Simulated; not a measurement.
Here is a crystal structure:

```xyz
9
Lattice="4.1441 0.0000 0.0000 0.0000 4.1441 0.0000 0.0000 0.0000 26.8080" Properties=species:S:1:pos:R:3 pbc="T T T"
In    0.0000    0.0000    7.3675
As    2.0721    0.0000    9.0962
Ga    2.0721    2.0721   10.4491
As    0.0000    2.0721   11.8133
In    0.0000    0.0000   13.4040
As    2.0721    0.0000   14.9947
Ga    2.0721    2.0721   16.3589
As    0.0000    2.0721   17.7118
In    0.0000    0.0000   19.4405
```

### Summarise the structure in words.

Formula: In3Ga2As4. One cell contains 3 In, 2 Ga, 4 As, 9 atoms in all. The polyhedra are GaAs4 tetrahedra; they share corners. Each As atom has two In and two Ga in a distorted tetrahedral arrangement (2.61 to 2.70 Å to In, 2.47 to 2.48 Å to Ga) around it. Around each Ga lie four As in a tetrahedral arrangement at 2.47 to 2.48 Å. In takes two kinds of site: two a cell with two As in a bent arrangement at 2.70 Å; one a cell with four As in a tetrahedral arrangement at 2.61 Å. The contacts within bonding distance build In3Ga2As4 layers parallel to (001).

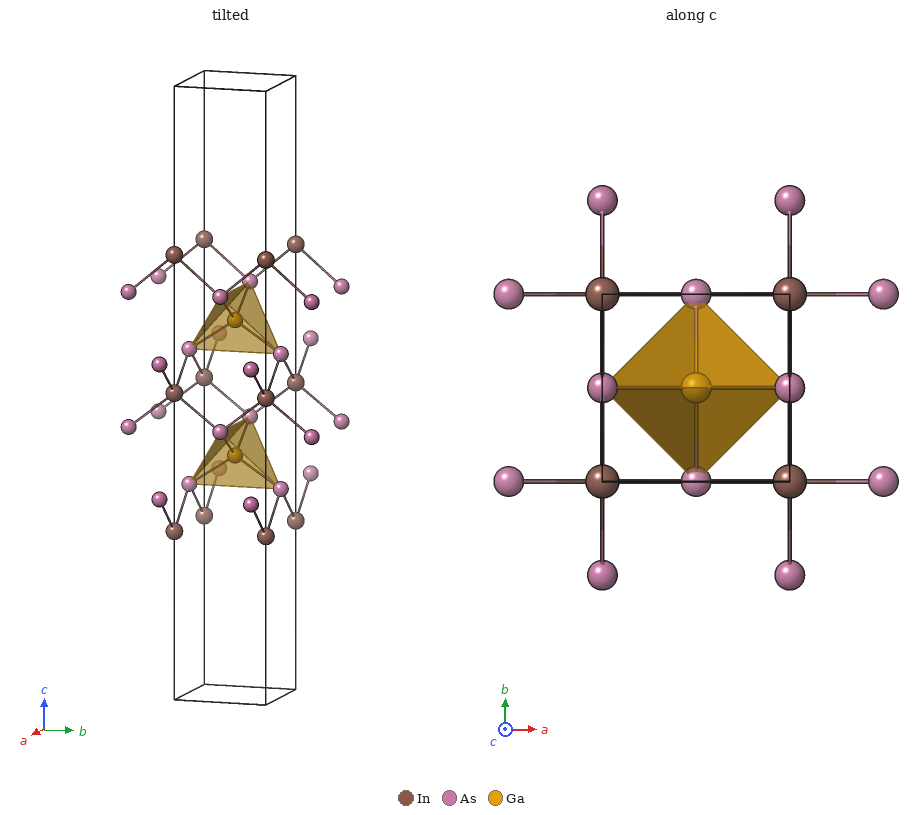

Polyhedral drawing of the structure, looking slightly off an axis and along the c axis. The simulation cell is drawn as a box. Some neighbours outside the box are added.

The model was built from a structure based on an entry of the Materials Project, from which, or from its relaxed cell, a slab was cut. The atoms were relaxed in a fixed cell with DFT PBEsol, scalar-relativistic, plane waves, PAW.

Timing: the PBEsol relaxation behind this (9 atoms in its input) took 3.4 min of wall time on one thread of Intel Xeon 6975P-C (Granite Rapids), with a peak memory of 1.1 GiB. Command: `dft run input.yaml --threads 1 --pin off --max-ram 2560MiB --backend cpu --events-out ev --progress --plain --runs-dir out`. The host was shared, so the time is rough. The program was a development build.
